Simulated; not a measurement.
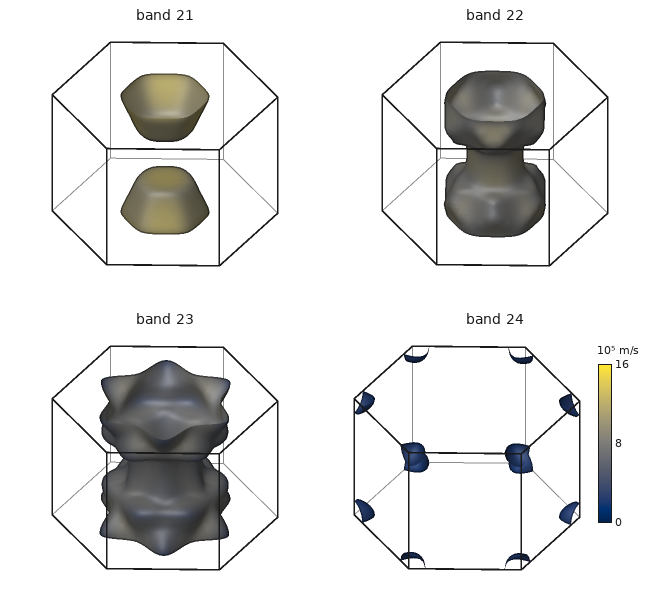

Fermi surface of Al₃Ni₂ in space group P-3m1, coloured by the Fermi speed.

Computed with DFT PBE, scalar-relativistic, plane waves, PAW; levels and slopes on a dense k mesh at the converged density. No spin polarisation. Mesh 24×24×18, interpolated with the band slopes. Unrelaxed database geometry (residual pressure 4 GPa). The cell comes from a database of computed structures, not from a measurement.

### Give the range and mean of the Fermi speed for each band.

Band 21: 9.5 to 12 × 10⁵ m/s over most of the sheet, 11 × 10⁵ m/s on average over states. Band 22: 7.3 to 9.5 × 10⁵ m/s over most of the sheet, 8.2 × 10⁵ m/s on average over states. Band 23: 5.5 to 8.5 × 10⁵ m/s over most of the sheet, 7.1 × 10⁵ m/s on average over states. Band 24: 2.0 to 2.7 × 10⁵ m/s over most of the sheet, 2.4 × 10⁵ m/s on average over states.

### Which of these bands adds most to the density of states at the Fermi level?

Band 23, with 0.57 of 1.3 states/eV per cell.

A magnetic state wasn't tried and may lie lower.

Timing: the run behind this (5 atoms in its input) took 44 s of wall time on 2 threads of Intel Xeon Platinum 8259CL (Skylake/Cascade Lake), with a peak memory of 1.1 GiB. The host was shared with other jobs. The program was a development build.
